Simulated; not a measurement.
# Si16C15 (charge +1): geometry relaxation (part 2 of 3)

Si16C15 (defect cell, 31 atoms in the cell, total charge +1); DFT PBEsol, scalar-relativistic, plane waves, PAW, spin-polarised; cutoff 420 eV, 2×2×2 k-mesh, Gaussian smearing of 0.02 eV, collinear spins. The structure derives from a Materials Project entry. It belongs to a series of runs on one base structure; here: V_C, charge +1, atoms relaxed at the host's cell.

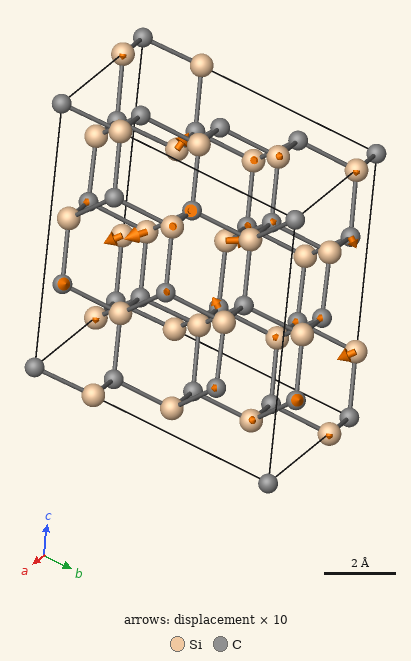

*The starting structure with the displacements as orange arrows, magnified 10 times (ball-and-stick view of the cell of the calculation, seen slightly off an axis).*

The largest move is that of Si5, 0.075 Å. Largest moves by element: Si 0.075 Å, C 0.042 Å. The cell stays as it was. Among the contacts that change: Si3–C21 1.898 → 1.861 Å, Si5–C30 1.892 → 1.862 Å, Si13–C22 1.882 → 1.861 Å, Si15–C25 1.902 → 1.920 Å. Among the angles that change: C18–Si3–C21 110.4° → 113.5°, C24–Si1–C26 111.2° → 113.4°, Si5–C20–Si12 109.8° → 107.5°. The energy falls by 0.141 eV per cell of the calculation in 4 geometry steps. Largest force component: 0.83 eV/Å at the start, 0.022 eV/Å at the end. (Atoms are counted from 1 in the order of the input.)

```
SCF converged after 7 iterations
Magnetization: 0.5000 μB (61.7500 up, 61.2500 down)
Absolute magnetization: 0.5368 μB (∫|ρ↑−ρ↓|, with the PAW one-centre terms)
Spin contamination: 0.0015 ħ² per cell (⟨S²⟩ above its minimum at these occupations)
Per-site moments (μB) at R_I (Å): [(0.017335380511801283, 0.7680638277778816), (0.0005267636023911992, 0.774719148479481), (0.017175263858721212, 0.7674162406274861), (0.0016822199780518994, 0.7750787500327591), (0.016793137954978388, 0.7679493808006039), (0.0016737943080484124, 0.7751859817629785), (0.0016735566021898072, 0.7751719676421056), (0.0016840116817209794, 0.7750620019155477), (0.0017151587568801478, 0.77526107207763), (0.0016626626257164074, 0.7750629637273053), (0.0017159834264359431, 0.7752610355342536), (0.0005296445357262786, 0.7746503124170877), (0.017149555287154148, 0.7674593392243235), (0.001660052300092901, 0.7750746534549694), (0.000526137360120056, 0.7747071677442522), (0.0005526942146270618, 0.774704766899325), (0.009750976324037732, 0.7680606802744641), (0.009706454227920132, 0.7674162406274861), (0.006509870638067717, 0.775314479660687), (0.00045007210425950563, 0.7783729375537691), (0.00958143236327798, 0.7674858611932727), (0.009579848982484547, 0.767658170512404), (0.006509538213875804, 0.7753077929291625), (0.009897806308630939, 0.7680651661189172), (0.0004461441299995532, 0.7783457011494165), (0.009902867824695565, 0.7680638277778816), (-6.469740315659727e-5, 0.7833151083928401), (0.009700983558125828, 0.7674593392243235), (0.00044689892179076534, 0.7783294934882491), (0.009741823557260219, 0.7679493808006039), (0.0004636407687817564, 0.7782948107144448)]
Free energy (F): -13658.897759 eV
Harris-Foulkes:  -13658.897759 eV  (|F-HF|=1.15e-10)
Internal energy: -13658.897759 eV  (E = F + TS)
E sigma→0 (E₀):  -13658.897759 eV
Fermi energy:    10.809693 eV
--- Per-component energies (eV) ---
  E_band       = 404.862246
  E_kinetic    = 2045.406906
  E_local      = -1702.336259  (includes V_loc(G=0)·N_el)
  E_nonlocal   = 800.871295
  E_hartree    = 533.619069
  E_xc         = -1610.295018
  E_vxc        = -1666.330718  (∫ρ·V_xc dr)
  E_paw        = -9412.022601  (= ΣΔE_a)
  E_vpaw       = -139.987072  (= ΣTr[D̂ρ^β])
  E_aug_tail   = 0.000185  (compensation charges beyond the density's cutoff)
  E_ewald      = -4314.962815
  E_core_change = 0.821478  (= ΣΔE_core)
  E_smearing   = -0.000000  (= −TS)
  E_closure    = 0.000000  (closes the sum)
  E_deformation_potential = 17.717907  (in the stress; not in F)
  Σ components = -13658.897759   (vs F -13658.897759, Δ=0.00e0)
--- Forces (eV/Å), atoms counted from 1 ---
  atom   1  Si    -0.00792346    -0.00256711    -0.00268427
  atom   2  Si     0.00442514    -0.00608226     0.00551756
  atom   3  Si     0.01408534    -0.01600563     0.01329631
  atom   4  Si    -0.00348133    -0.00308907    -0.00503423
  atom   5  Si    -0.00401727    -0.00020382     0.00479941
  atom   6  Si    -0.00137182    -0.00490139    -0.00311580
  atom   7  Si    -0.00106291    -0.00253003    -0.00499433
  atom   8  Si    -0.00358458    -0.00487821    -0.00345830
  atom   9  Si     0.00183605    -0.00544816     0.00024156
  atom  10  Si     0.00074819    -0.00428879     0.00794560
  atom  11  Si     0.00218039    -0.00002318    -0.00636060
  atom  12  Si    -0.00106885     0.00168214     0.00118827
  atom  13  Si     0.00498944     0.01318763    -0.02170114
  atom  14  Si     0.00065787     0.00789916    -0.00316950
  atom  15  Si     0.00492144     0.00448970    -0.00497082
  atom  16  Si     0.00018779    -0.00127877    -0.00122386
  atom  17  C      0.01003568     0.00024616     0.00451136
  atom  18  C     -0.00814840     0.01265861     0.00653581
  atom  19  C      0.00062551     0.00338268     0.00069318
  atom  20  C     -0.00680190     0.00502456     0.00507918
  atom  21  C     -0.01568802    -0.00156531    -0.01792359
  atom  22  C     -0.01167508    -0.01475569     0.00154411
  atom  23  C      0.00050454     0.00017624     0.00365414
  atom  24  C      0.00334608     0.00457692     0.00245215
  atom  25  C      0.00676322    -0.01060003     0.01237489
  atom  26  C      0.00310172     0.00325328     0.00482291
  atom  27  C      0.00196111     0.00045718    -0.00021074
  atom  28  C     -0.00705782     0.00604434     0.01274686
  atom  29  C      0.00256297     0.00940902    -0.00827252
  atom  30  C      0.01283391     0.00800380    -0.00243607
  atom  31  C     -0.00388244    -0.00227657    -0.00184991
  max |Σ_I F_I| component: 2.62e-6 eV/Å
--- Charged-cell corrections in eV (Makov–Payne, q = +1.000 e, ε = 10.436) ---
  F (periodic)     = -13658.897759  (uncorrected; the corrections below are reported, never added to it)
  E_corr1          = +0.288135  (monopole, q²α_M/2εL)
  F Makov-Payne    = -13658.609624  (F + E_corr1; no measured alignment; for a localised charge, not one spread in a band: unchecked)
  no potential alignment in this run, which stands beside a crystal: run the host's input off dft write-host-input, and read the two finished runs by dft place-levels (neither reads a slab, a wire or a sheet, whose cell leaves a vacuum)
--- Band table (eV; the first three rows and the last of 8) ---
  k-point 0 ↑: bands = ["-5.0376", "-5.0342", "-5.0277", "-4.6747", "-2.3405", "-2.3327", "-2.3299", "-2.3287", "-2.2926", "-2.2910", "-2.2568", "-2.2318", "-2.2000", "-2.1945", "-2.1909", "0.7908", "2.0401", "2.0427", "2.0563", "2.0775", "2.0869", "2.0895", "2.1364", "2.1601", "2.4183", "2.5517", "2.5520", "3.6632", "4.8752", "4.8755", "4.9008", "5.0507", "5.0891", "5.1380", "5.1402", "5.1412", "5.2077", "5.2185", "5.2198", "5.2462", "5.7676", "5.7677", "5.8237", "6.7691", "6.7738", "6.8000", "6.8031", "6.8490", "6.8581", "6.8773", "6.8790", "6.9260", "7.4659", "7.6692", "7.6703", "7.7504", "8.4847", "8.5325", "8.5441", "8.5472", "8.5809", "10.8884", "11.5245", "11.5332", "12.8128", "12.8344", "12.8355", "12.8471", "12.8848", "12.8934", "12.8972", "13.1757", "13.2091", "13.3251", "13.3520", "13.3583", "15.0709", "15.1709", "15.1736", "16.0916", "16.8488", "16.8991", "16.9033", "16.9273", "17.0217", "17.0553", "17.0563", "17.0977", "17.0982", "17.1363", "17.1417", "17.1707", "17.2577"]
  k-point 1 ↑: bands = ["-5.7392", "-4.3254", "-4.2493", "-4.2273", "-3.9127", "-3.0481", "-3.0305", "-2.8685", "-2.7933", "-2.4056", "-1.8490", "-1.7663", "-1.7242", "-1.3124", "-1.0890", "1.1437", "1.5955", "1.6162", "1.6227", "1.8145", "1.8804", "1.9751", "2.3476", "2.4103", "2.4540", "3.2422", "3.6801", "3.8445", "4.0504", "4.0711", "4.1059", "4.6767", "4.7628", "4.8068", "5.0944", "5.2234", "5.2501", "5.3623", "6.0789", "6.2282", "6.2603", "6.2939", "6.2983", "6.3327", "6.3466", "6.3815", "6.6092", "6.6466", "6.6541", "6.6801", "7.1003", "7.1863", "7.7525", "7.8763", "7.8962", "7.9439", "8.0021", "8.0652", "8.2817", "8.3948", "8.3963", "10.7293", "10.9714", "11.3958", "11.4146", "12.2046", "12.8418", "14.0032", "14.1272", "14.3154", "14.3599", "14.4500", "14.5406", "14.5802", "14.6834", "14.7317", "14.9386", "15.0277", "15.1699", "15.2253", "15.3559", "15.4228", "15.5825", "16.3159", "16.3357", "16.3714", "16.4465", "16.6429", "16.7220", "16.8760", "16.9310", "16.9844", "17.1457"]
  k-point 2 ↑: bands = ["-5.7392", "-4.3254", "-4.2493", "-4.2273", "-3.9128", "-3.0481", "-3.0305", "-2.8685", "-2.7932", "-2.4056", "-1.8490", "-1.7663", "-1.7241", "-1.3124", "-1.0890", "1.1438", "1.5955", "1.6162", "1.6226", "1.8145", "1.8803", "1.9751", "2.3477", "2.4103", "2.4540", "3.2422", "3.6801", "3.8445", "4.0505", "4.0711", "4.1059", "4.6768", "4.7628", "4.8068", "5.0944", "5.2234", "5.2501", "5.3624", "6.0789", "6.2282", "6.2603", "6.2940", "6.2983", "6.3327", "6.3466", "6.3815", "6.6092", "6.6466", "6.6540", "6.6800", "7.1003", "7.1863", "7.7526", "7.8763", "7.8962", "7.9438", "8.0021", "8.0652", "8.2817", "8.3948", "8.3963", "10.7293", "10.9714", "11.3958", "11.4146", "12.2046", "12.8418", "14.0032", "14.1273", "14.3154", "14.3599", "14.4500", "14.5406", "14.5802", "14.6834", "14.7317", "14.9387", "15.0277", "15.1699", "15.2253", "15.3559", "15.4228", "15.5825", "16.3159", "16.3357", "16.3714", "16.4465", "16.6429", "16.7220", "16.8760", "16.9310", "16.9844", "17.1457"]
  k-point 3 ↓: bands = ["-5.7267", "-4.2570", "-4.2426", "-4.2360", "-3.9297", "-2.9989", "-2.9985", "-2.8997", "-2.8156", "-2.3531", "-1.7692", "-1.7544", "-1.7489", "-1.2610", "-1.1539", "1.1761", "1.6026", "1.6261", "1.6262", "1.8670", "1.8672", "2.0811", "2.3408", "2.4705", "2.4746", "3.2551", "3.7491", "3.8685", "4.0358", "4.0373", "4.0722", "4.6538", "4.7742", "4.7782", "5.1130", "5.2922", "5.2925", "5.3892", "6.2059", "6.2379", "6.2380", "6.2604", "6.3107", "6.3135", "6.3361", "6.4006", "6.6542", "6.6544", "6.6801", "6.8246", "7.1637", "7.1654", "7.8672", "7.9416", "7.9455", "7.9487", "7.9653", "7.9667", "8.3223", "8.3239", "8.4491", "10.5932", "11.3434", "11.5447", "11.5521", "12.2961", "12.8091", "13.9429", "14.2423", "14.2524", "14.4158", "14.4238", "14.6393", "14.6450", "14.6719", "14.7152", "14.9969", "15.0549", "15.0557", "15.3498", "15.3680", "15.3691", "15.4374", "16.3385", "16.3793", "16.3825", "16.5080", "16.7073", "16.7359", "16.8806", "16.8814", "17.1134", "17.3355"]
--- Relaxed structure (5 steps of the walk, 5 accepted, 0 SCFs on fresh bases) ---
  F+E_penalty+E_count = -13658.89775941 eV   max|allowed force component| = 2.170e-2 eV/Å
  atoms:
    - { symbol: Si, position: [0.25013576377860275, 0.26450290077759897, 0.7588180920995109] }
    - { symbol: Si, position: [-0.0045204127837453895, 0.5001655371234792, 0.7498599685859634] }
    - { symbol: Si, position: [0.4958824100359865, 0.23650354206409274, 0.4861151501792686] }
    - { symbol: Si, position: [0.7466438520567407, 0.7482113628478785, 0.747158947758541] }
    - { symbol: Si, position: [0.2501467163955114, 0.5089657872639635, 0.514123522748486] }
    - { symbol: Si, position: [0.5007568907213571, 0.0030447356099576467, 0.7491961667559204] }
    - { symbol: Si, position: [-0.0004849208168716812, 0.7524209144578918, 0.498575876541794] }
    - { symbol: Si, position: [0.7536308735521378, 0.25170610052556175, 0.2506490386537574] }
    - { symbol: Si, position: [0.5007973638698786, 0.4995480198081028, 0.2527391287794501] }
    - { symbol: Si, position: [0.7536684316199158, 0.0009841901282788834, 0.5013985864943] }
    - { symbol: Si, position: [-0.0005228473128850303, 0.24888732125806426, 0.0020727986943579885] }
    - { symbol: Si, position: [0.2501349208370197, 0.7455738081699135, 0.25010842420249857] }
    - { symbol: Si, position: [0.004392890008951669, -0.00918198206724194, 0.24040957247727712] }
    - { symbol: Si, position: [0.7466182947866432, 0.4974587424623362, -0.002121309747638425] }
    - { symbol: Si, position: [0.5048098185578845, 0.7548218844734903, 0.0045172272181141365] }
    - { symbol: Si, position: [0.25013675544395114, 0.0003906405480128272, -0.004748368821614862] }
    - { symbol: C, position: [-0.002415828516890591, 0.5025839884343033, 0.5024950202367119] }
    - { symbol: C, position: [0.4999112923955724, 0.2476559404237585, 0.24481271161714122] }
    - { symbol: C, position: [0.7501376108568318, 0.7502339985830592, 0.49994147120184185] }
    - { symbol: C, position: [0.25013810891538313, 0.4934736020731981, 0.2566002366890559] }
    - { symbol: C, position: [0.4998557789528152, -0.004811201666695057, 0.4973446626302168] }
    - { symbol: C, position: [0.00042363160543387735, 0.74546330965555, 0.24763173183115814] }
    - { symbol: C, position: [0.7501410259965173, 0.250232031152966, -5.976811656763226e-5] }
    - { symbol: C, position: [0.502742209496344, 0.5054167130771523, 0.004973190394220792] }
    - { symbol: C, position: [0.7633148522441477, 0.007028481011867593, 0.256709015961622] }
    - { symbol: C, position: [-0.0024671185457420253, 0.2528152777118091, 0.7523716243145645] }
    - { symbol: C, position: [0.25014341940059986, 0.7502369973512324, -5.7879527369963935e-5] }
    - { symbol: C, position: [0.0003665760254746499, -0.0021136675638267653, -0.004955032570026904] }
    - { symbol: C, position: [0.736979585631343, 0.49387209830893497, 0.7435554932546427] }
    - { symbol: C, position: [0.5026681952523067, 0.7551137891048563, 0.7550248416761545] }
    - { symbol: C, position: [0.25013861753878364, 0.006891907790452678, 0.7431901300866468] }
--- Löwdin populations: 31 sites ---
  site symbol       q [e]    m [muB]
     0     Si      3.1670     0.0827
     1     Si      2.9401     0.0004
     2     Si      3.1635     0.0829
     3     Si      2.9323     0.0031
     4     Si      3.1660     0.0801
     5     Si      2.9326     0.0031
     6     Si      2.9326     0.0031
     7     Si      2.9323     0.0031
     8     Si      2.9325     0.0032
     9     Si      2.9324     0.0031
    10     Si      2.9325     0.0032
    11     Si      2.9400     0.0004
    12     Si      3.1636     0.0827
    13     Si      2.9324     0.0031
    14     Si      2.9401     0.0004
    15     Si      2.9399     0.0005
    16      C      4.9308     0.0124
    17      C      4.9310     0.0123
    18      C      4.9440     0.0094
    19      C      4.9170     0.0016
    20      C      4.9307     0.0121
    21      C      4.9307     0.0121
    22      C      4.9440     0.0094
    23      C      4.9309     0.0126
    24      C      4.9176     0.0015
    25      C      4.9310     0.0126
    26      C      4.9262    -0.0003
    27      C      4.9309     0.0123
    28      C      4.9175     0.0015
    29      C      4.9308     0.0124
    30      C      4.9169     0.0016
  spilling = 0.009674 (of n_electrons = 123.000000)
```

### File populations.tsv
```
# site	symbol	l	j	q_up	q_dn
# orbitals = lowdin
# n_electrons = 123.000000
# spilling = 0.009674
0	Si	0_3S	-	0.516608	0.499449
0	Si	1_3P	-	1.108258	1.042733
1	Si	0_3S	-	0.455402	0.454881
1	Si	1_3P	-	1.014879	1.014978
2	Si	0_3S	-	0.515715	0.498666
2	Si	1_3P	-	1.107501	1.041661
3	Si	0_3S	-	0.451308	0.450242
3	Si	1_3P	-	1.016403	1.014350
4	Si	0_3S	-	0.516084	0.499501
4	Si	1_3P	-	1.106968	1.043463
5	Si	0_3S	-	0.451426	0.450370
5	Si	1_3P	-	1.016422	1.014393
6	Si	0_3S	-	0.451417	0.450362
6	Si	1_3P	-	1.016436	1.014408
7	Si	0_3S	-	0.451307	0.450239
7	Si	1_3P	-	1.016402	1.014345
8	Si	0_3S	-	0.451355	0.450267
8	Si	1_3P	-	1.016459	1.014370
9	Si	0_3S	-	0.451399	0.450341
9	Si	1_3P	-	1.016342	1.014336
10	Si	0_3S	-	0.451350	0.450262
10	Si	1_3P	-	1.016466	1.014376
11	Si	0_3S	-	0.455383	0.454909
11	Si	1_3P	-	1.014803	1.014871
12	Si	0_3S	-	0.515711	0.498693
12	Si	1_3P	-	1.107468	1.041740
13	Si	0_3S	-	0.451391	0.450336
13	Si	1_3P	-	1.016350	1.014349
14	Si	0_3S	-	0.455407	0.454887
14	Si	1_3P	-	1.014865	1.014966
15	Si	0_3S	-	0.455386	0.454883
15	Si	1_3P	-	1.014812	1.014826
16	C	0_2S	-	0.576996	0.575106
16	C	1_2P	-	1.894601	1.884076
17	C	0_2S	-	0.576807	0.574972
17	C	1_2P	-	1.894816	1.884383
18	C	0_2S	-	0.576042	0.576199
18	C	1_2P	-	1.900649	1.891114
19	C	0_2S	-	0.580024	0.580484
19	C	1_2P	-	1.879301	1.877193
20	C	0_2S	-	0.576821	0.575020
20	C	1_2P	-	1.894591	1.884313
21	C	0_2S	-	0.576836	0.575035
21	C	1_2P	-	1.894543	1.884267
22	C	0_2S	-	0.576041	0.576198
22	C	1_2P	-	1.900653	1.891119
23	C	0_2S	-	0.576949	0.575039
23	C	1_2P	-	1.894809	1.884147
24	C	0_2S	-	0.579852	0.580343
24	C	1_2P	-	1.879710	1.877706
25	C	0_2S	-	0.576946	0.575035
25	C	1_2P	-	1.894824	1.884156
26	C	0_2S	-	0.577849	0.578146
26	C	1_2P	-	1.885102	1.885117
27	C	0_2S	-	0.576814	0.574979
27	C	1_2P	-	1.894792	1.884364
28	C	0_2S	-	0.579872	0.580363
28	C	1_2P	-	1.879653	1.877652
29	C	0_2S	-	0.576987	0.575097
29	C	1_2P	-	1.894620	1.884106
30	C	0_2S	-	0.579991	0.580470
30	C	1_2P	-	1.879263	1.877200
```

Run time: the PBEsol relaxation behind this (31 atoms in its input) took 42 s of wall time on 8 threads of Arm Neoverse V2, with a peak memory of 1.4 GiB. Command: `dft run input.yaml --threads 8 --pin off --max-ram 16384MiB --backend cpu --events-out ev --progress --plain --runs-dir out`. The machine was shared with other jobs. The program was a development build.
